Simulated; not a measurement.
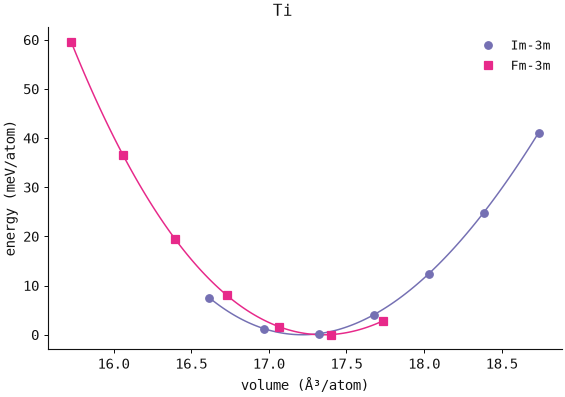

Plotted: energy against volume, with one curve for each structure, for Ti. Each energy curve has its own zero, so the curves don't rank the structures.

Computed with an electronic-structure code: plane-wave DFT, no spin polarisation; energies at scaled volumes of the given cell, shape and fractions fixed, counted from the fit's minimum, third-order Birch-Murnaghan fit. Level: r2SCAN.

k mesh 11×11×11; occupations Fermi–Dirac; smearing width 0.05 eV; potentials built-in PAW; wave cutoff 500 eV; density cutoff 2000 eV.

Order the curves by fitted equilibrium volume, smallest first.

Im-3m 17.216, Fm-3m 17.351 Å³/atom.

Time and hardware: of two timed runs behind this (r2SCAN equation of state), the shorter took 7.5 s of wall time and the longer 8.8 s, on 2 threads of Arm Neoverse V1 or Arm Neoverse V2. Shared hosts; development build.
